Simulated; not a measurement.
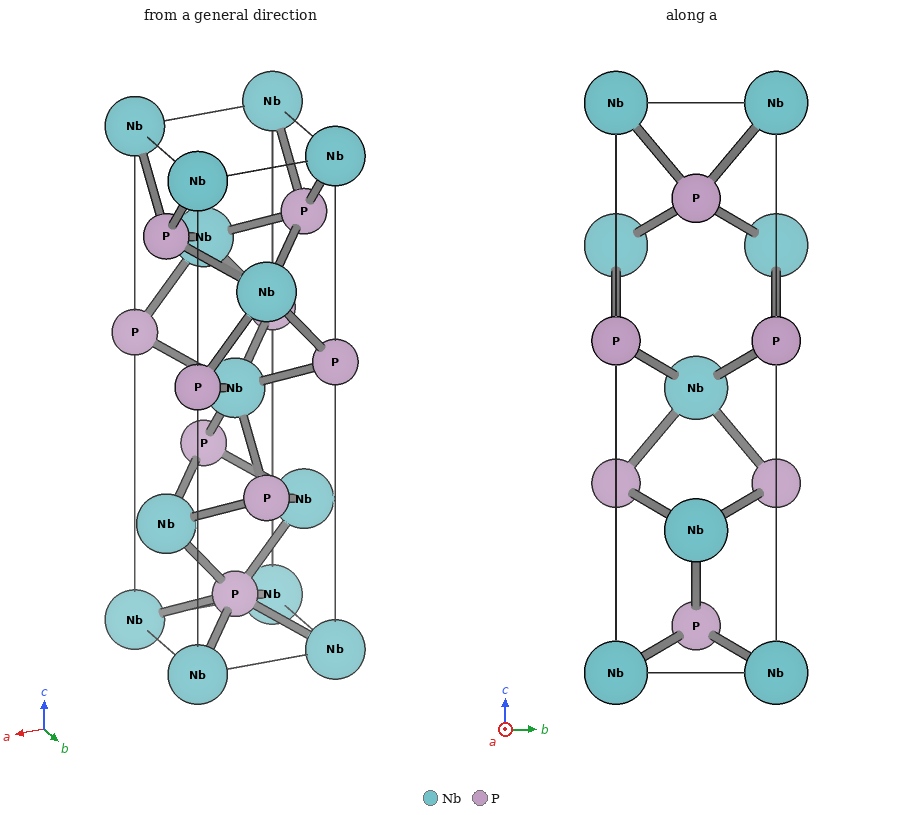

View from a general direction and along the a axis, drawn as a ball-and-stick model. The edges of the conventional unit cell are marked.

The composition is NbP.

> Describe the coordination of P.

Six Nb in a trigonal prismatic arrangement.

> What surrounds each Nb atom?

Six P in a trigonal prismatic arrangement. Some metal-metal contacts may not be counted.

> Does the bonding give isolated units, chains, sheets or a framework?

The bonds build a three-dimensional framework.

The model was built from a structure listed in the Materials Project. The cell was then strained or its atoms displaced on purpose. It was run through an electronic-structure code as a DFT input.

At this level of theory the run's own cell isn't at rest (compressed, at 20 GPa), so its distances can differ from those at equilibrium, the more so the softer the solid.

The PBE single point behind this (4 atoms in its input) needed 14 s of wall time on 2 threads of AMD EPYC 9R45 (Zen 5), with a peak memory of 1 GiB. The host was shared with other jobs. The program was a development build.
